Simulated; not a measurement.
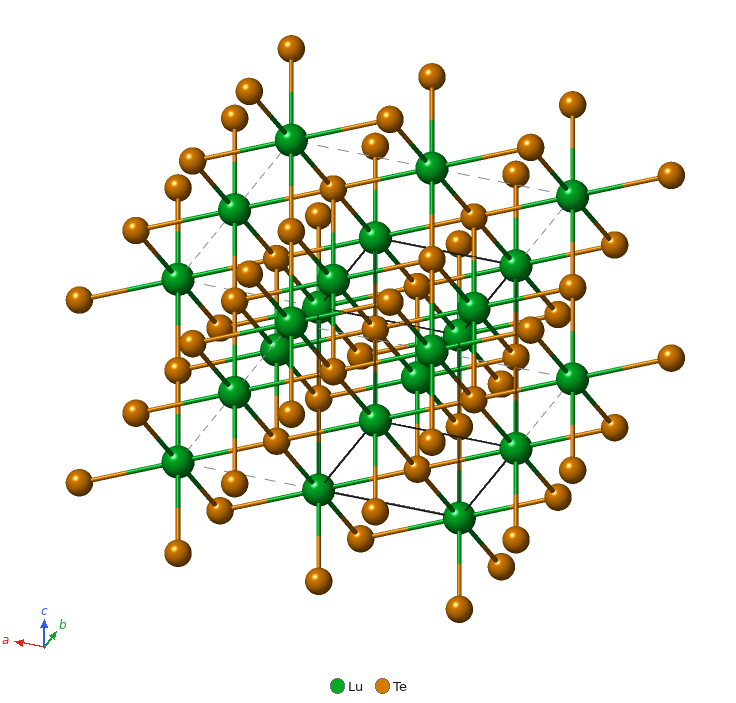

We look at a ball-and-stick model of the crystal from a general direction. The structure is repeated 2×2×1 times; solid lines mark one conventional unit cell. A few atoms beyond the faces are included. Cell: a = 4.215 Å, b = 4.215 Å, c = 5.842 Å, α = 90.00°, β = 90.00°, γ = 90.00°.

Describe the crystal.

- It has the composition LuTe.
- It is body-centred tetragonal, space group I4/mmm (No. 139).
- Cell content: 2 Lu, 2 Te, that is 2 formula units.
- About every Lu there are six Te in an octahedral arrangement at about 2.9 to 3.0 Å. Each Te has six Lu in an octahedral arrangement at about 2.9 to 3.0 Å.
- The bonds build a three-dimensional framework.

Starting structure: a structure as deposited in the Crystallography Open Database. The cell was then strained or its atoms displaced on purpose. An electronic-structure calculation with the program was run on it.

Time and hardware: the run behind this (2 atoms in its input) needed 73 s on one thread of Arm Neoverse V2, with a peak memory of 0.77 GiB. The host was shared, and the program was a development build.
